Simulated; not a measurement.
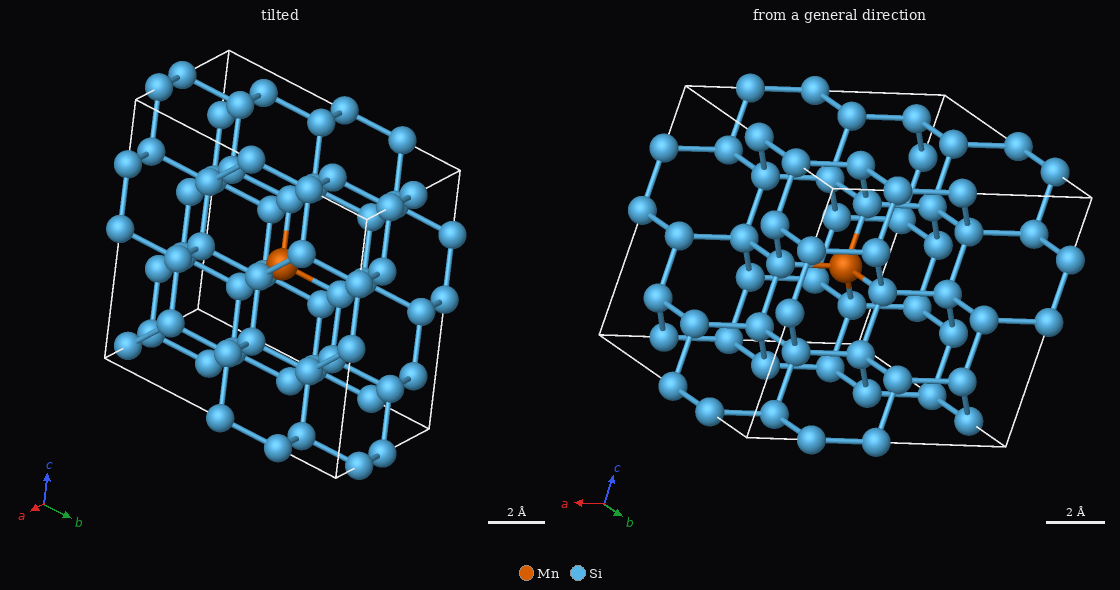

The crystal in a ball-and-stick representation, seen slightly off an axis and from a general direction. The lines enclose the supercell; boundary atoms appear with their images. The host is Si, in a cell of 32 sites, and the cell carries a charge of +1.

**What defect is present?**

Manganese on a silicon site (a substitutional impurity). It is bonded to four Si in a tetrahedral arrangement at about 2.4 Å.

Calculation details: DFT PBEsol, scalar-relativistic, plane waves, PAW; plane waves up to 420 eV, 3×3×3 k-points, Gaussian smearing of 0.02 eV, collinear spins.

**Does the calculation give a net moment?**

Yes, a net moment of 2.0 μB per cell in this solution.

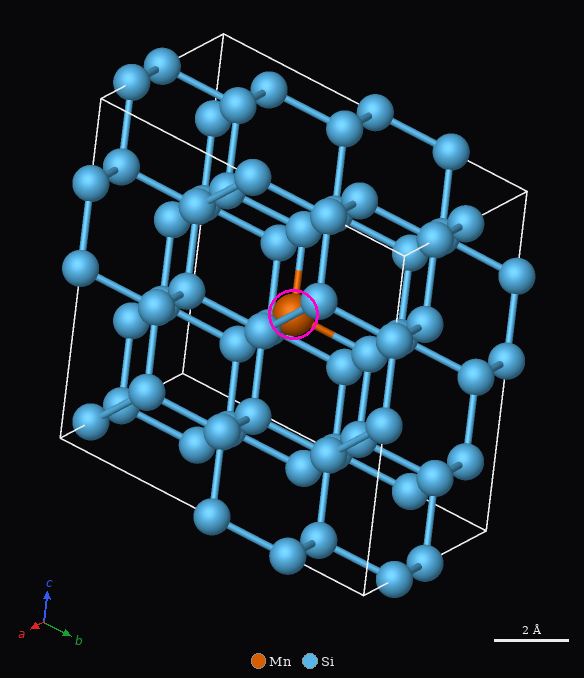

The same cell with a ring at the defect's site.

The atoms were relaxed in the host's cell with DFT PBEsol, scalar-relativistic, plane waves, PAW.

Run time: a run of the PBEsol relaxation behind this (32 atoms in its input) took 76 s of wall time on 4 threads of Arm Neoverse V2, with a peak memory of 1.7 GiB. The machine was shared with other jobs. The program was a development build.
